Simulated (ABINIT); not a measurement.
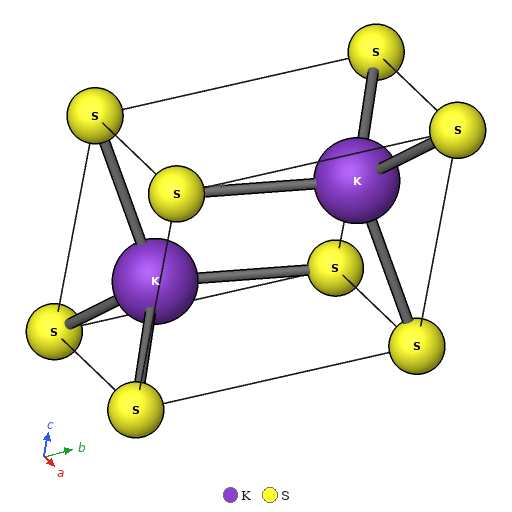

System: K₂S, space group Fm-3m (No. 225). The picture shows the cell.

Input of the run:
```
# Datasets
ndtset 3

# Pseudopotentials
pp_dirpath "./"
pseudos "K.upf, S.upf"

# Structure
acell 5.2424040611 5.2424040611 5.2424040611 Angstrom
rprim
     0.0000000000     0.7071067812     0.7071067812
     0.7071067812     0.0000000000     0.7071067812
     0.7071067812     0.7071067812     0.0000000000
ntypat 2
znucl 19 16
natom 3
typat 1 1 2
xred
            1/4            1/4            1/4
            3/4            3/4            3/4
            0.0            0.0            0.0

# Plane-wave basis
ecut 33.0

# k points
ngkpt 4 4 4
nshiftk 4
shiftk
     0.5000000000     0.5000000000     0.5000000000
     0.5000000000     0.0000000000     0.0000000000
     0.0000000000     0.5000000000     0.0000000000
     0.0000000000     0.0000000000     0.5000000000

# Exchange and correlation
ixc -116133

# Bands and occupations
nband 12
occopt 1

# SCF cycle
nstep 80
diemac 6.0

# Output
prteig 0
prtebands 0
prtwf 0
prtden 0
prtpot 0

# Dataset 1: ground state
kptopt1 1
tolvrs1 1.0e-15
prtwf1 1

# Dataset 2: derivatives of the wave functions by k
iscf2 -3
rfelfd2 2
rfdir2 1 1 1
getwfk2 1
kptopt2 2
nqpt2 1
qpt2 0.0 0.0 0.0
tolwfr2 1.0e-18
prtwf2 1

# Dataset 3: response at q = 0 to electric field, atomic displacements
rfelfd3 3
rfphon3 1
rfatpol3 1 3
rfdir3 1 1 1
getwfk3 1
getddk3 2
kptopt3 2
nqpt3 1
qpt3 0.0 0.0 0.0
tolvrs3 1.0e-8
```

Run as:
```bash
abinit run.abi > log 2>&1
mrgddb < mrgddb.in > mrgddb.log 2>&1
anaddb anaddb.abi > anaddb.log 2>&1
```

How it was computed, with ABINIT 10.8.3: Born effective charges by linear response at the zone centre, in units of the proton charge, Cartesian axes of the given cell; plane-wave DFT, no spin polarisation. Level: PBEsol.

- k mesh: 4×4×4
- occupations: fixed
- potentials: PseudoDojo NC SR PBEsol v0.4.1 standard
- wave cutoff: 898 eV
- program settings: cutoff over hint 0.89

Predict the mean Born effective charge of each atom. The cases: K 1; K 2; S.

The largest in size is that of S, −1.95 e, and the charges add up to 0.00 e. The charges are isotropic.

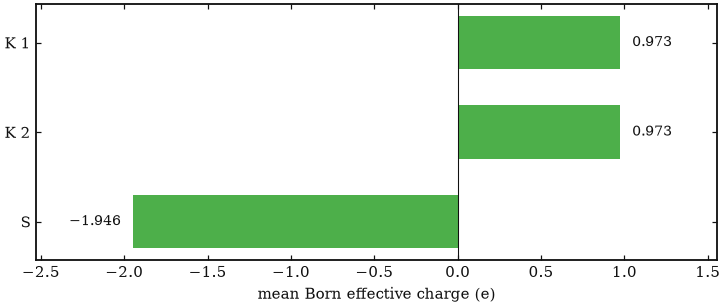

Limits of the calculation: shifted mesh, misses the zone centre.

The PBEsol phonon run behind this took 30 min of wall time on one thread of Arm Neoverse V2. The host was shared with other jobs.
